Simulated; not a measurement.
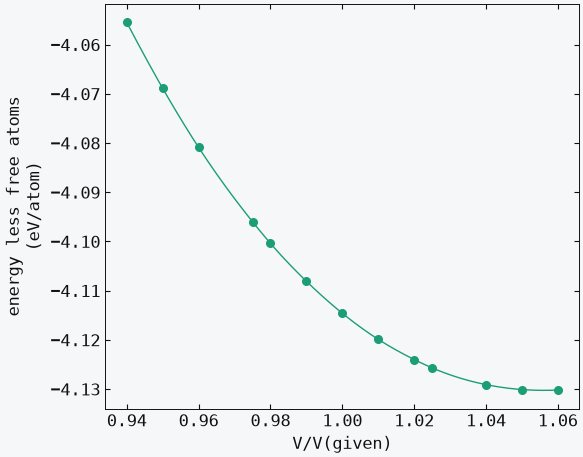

Plotted: energy less free atoms against V/V(given) for Sb, space group R-3m (No. 166).

Structure:
```yaml
crystal:
  lattice:
    - [2.15060, 1.24165, 3.74400]
    - [-2.15060, 1.24165, 3.74400]
    - [0.00000, -2.48330, 3.74400]
  atoms:
    - { symbol: Sb, position: [0.23364, 0.23364, 0.23364] }
    - { symbol: Sb, position: [0.76636, 0.76636, 0.76636] }
```

Calculation: periodic Kohn-Sham DFT of a crystal at fixed atoms, scaled to the stated factor times the given cell; pressure positive in compression, energy less spherical unpolarised free atoms. Level: PBE.

```
           setting              value
            method  all-electron LAPW
        relativity             scalar
            k mesh              9×9×9
       occupations        Fermi–Dirac
    smearing width            0.05 eV
basis error target     0.5 (meV/atom)
           nucleus           Gaussian
```

V(given) is 29.99 Å³/atom.

From this curve and the settings, what does the calculation give for the pressure at the same points?

The pressure falls from 7.624 GPa at V/V(given) 0.940 to −0.182 GPa at 1.060, and changes sign near 1.056.

| V/V(given) | pressure (GPa) |
| --- | --- |
| 0.940 | 7.624 |
| 0.950 | 6.778 |
| 0.960 | 5.974 |
| 0.975 | 4.841 |
| 0.980 | 4.482 |
| 0.990 | 3.791 |
| 1.000 | 3.133 |
| 1.010 | 2.508 |
| 1.020 | 1.914 |
| 1.025 | 1.628 |
| 1.040 | 0.812 |
| 1.050 | 0.302 |
| 1.060 | −0.182 |

Keep in mind: no spin-orbit coupling on heavy atoms; small gap, it may come from the mesh; the atomic fractions, and in a volume scan the shape, are frozen while scaling, which makes layered, chain and framework solids too stiff.

Cost: 13 timed runs behind this (inputs of 2 atoms) took 16 to 28 s of wall time each (median 22 s), on one thread of Intel Xeon Platinum 8488C (Sapphire Rapids). Launch command: `dft run input.yaml --threads 1 --pin off --max-ram 3072MiB --backend cpu --events-out ev --progress --plain --runs-dir out`. The hosts were shared with other jobs. The program was a development build.
